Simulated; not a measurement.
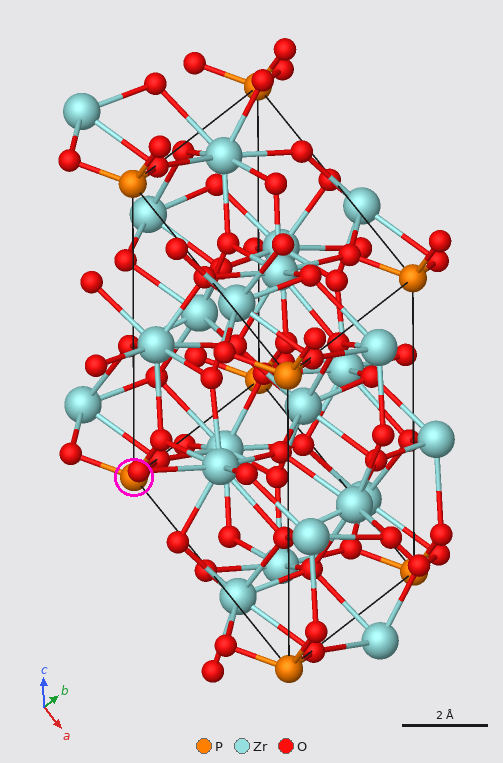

The figure gives a ball-and-stick picture of the atoms, viewed slightly off an axis. Atoms at the boundary of the simulation cell (the box) are drawn once for each face, edge or corner they touch. The bonded neighbours beyond the faces are included.

The cell is given by a = 6.817 Å, b = 7.376 Å, c = 7.376 Å, α = 90.58°, β = 116.25°, γ = 116.25°.

The composition is Zr₇PO₁₆.

To which atoms is each Zr bonded?

Answer. Seven O at about 2.0 to 2.3 Å. Some metal-metal contacts may not be counted.

Does the bonding give isolated units, chains, sheets or a framework?

Answer. The bonds build a three-dimensional framework.

Its origin is a structure listed in the Materials Project, repeated into a supercell with a point defect put in. The atoms were relaxed in a fixed cell with DFT PBE, scalar-relativistic, plane waves, PAW.

Run time: the PBE relaxation behind this (24 atoms in its input) took 96 s on 8 threads of Arm Neoverse V1, with a peak memory of 1.5 GiB. The host was shared, and the program was a development build.
